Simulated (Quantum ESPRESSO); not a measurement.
System: AlRh (space group Pm-3m).

Calculation (Quantum ESPRESSO 7.5): plane-wave DFT, no spin polarisation; energies at scaled volumes of the given cell, shape and fractions fixed, counted from the fit's minimum, third-order Birch-Murnaghan fit. All runs: no spin polarisation.

- occupations: Fermi–Dirac
- smearing width: 0.05 eV

Settings that differ: LDA: density cutoff 4900 eV, wave cutoff 612 eV, k mesh 9×9×9, potentials GBRV-1.5-LDA; PBEsol: density cutoff 4900 eV, wave cutoff 612 eV, k mesh 9×9×9, potentials GBRV-1.5-PBEsol; r2SCAN: density cutoff 4080 eV, wave cutoff 1020 eV, k mesh 7×7×7, potentials SG15-PBE-1.2.

Predict the pressure against volume, with one curve for each functional. The cases: LDA; PBEsol; r2SCAN.

The fitted equilibrium volumes, smallest first, are LDA 12.840, PBEsol 13.129, r2SCAN 13.178 Å³/atom. The fitted bulk moduli, smallest first, are PBEsol 213.0, r2SCAN 215.1, LDA 225.9 GPa. For LDA, the pressure falls from 8.39 GPa at volume 12.40 Å³/atom to −15.99 GPa at 13.99 Å³/atom, and changes sign near 12.84 Å³/atom. For PBEsol, the pressure falls from 13.73 GPa at volume 12.40 Å³/atom to −11.71 GPa at 13.99 Å³/atom, and changes sign near 13.13 Å³/atom.

LDA:
```csv
volume (Å³/atom),pressure (GPa)
12.40,8.39
12.67,3.08
12.93,-1.65
13.20,-5.88
13.46,-9.64
13.72,-13.00
13.99,-15.99
```

PBEsol:
```csv
volume (Å³/atom),pressure (GPa)
12.40,13.73
12.67,8.23
12.93,3.31
13.20,-1.10
13.46,-5.04
13.72,-8.56
13.99,-11.71
```

r2SCAN:
```csv
volume (Å³/atom),pressure (GPa)
12.40,14.77
12.67,9.17
12.93,4.15
13.20,-0.37
13.46,-4.43
13.72,-8.07
13.99,-11.32
```

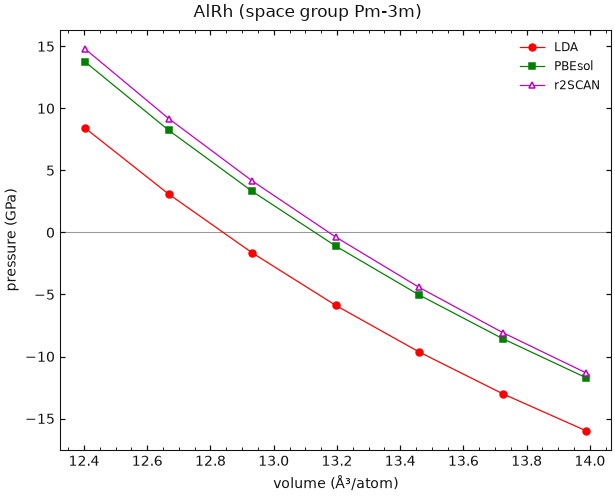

Keep in mind: coarse mesh (r2SCAN); potentials made for another functional (r2SCAN).

Wall time of the runs with 2 atoms in the input: LDA single point (7 runs), 5.3 to 5.6 s each; PBEsol single point (7 runs), 5.5 to 5.7 s each; LDA equation of state, 38 s; PBEsol equation of state, 39 s; r2SCAN single point (7 runs), 88 to 94 s each; r2SCAN equation of state, 11 min. They ran on 2 MPI ranks of Arm Neoverse V1. Launch command: `OMP_NUM_THREADS=1 mpirun -n 2 pw.x -nk 2 -in pw.in > pw.out`. Each time covers all that its run computed. The hosts were shared with other jobs, which can slow a run.
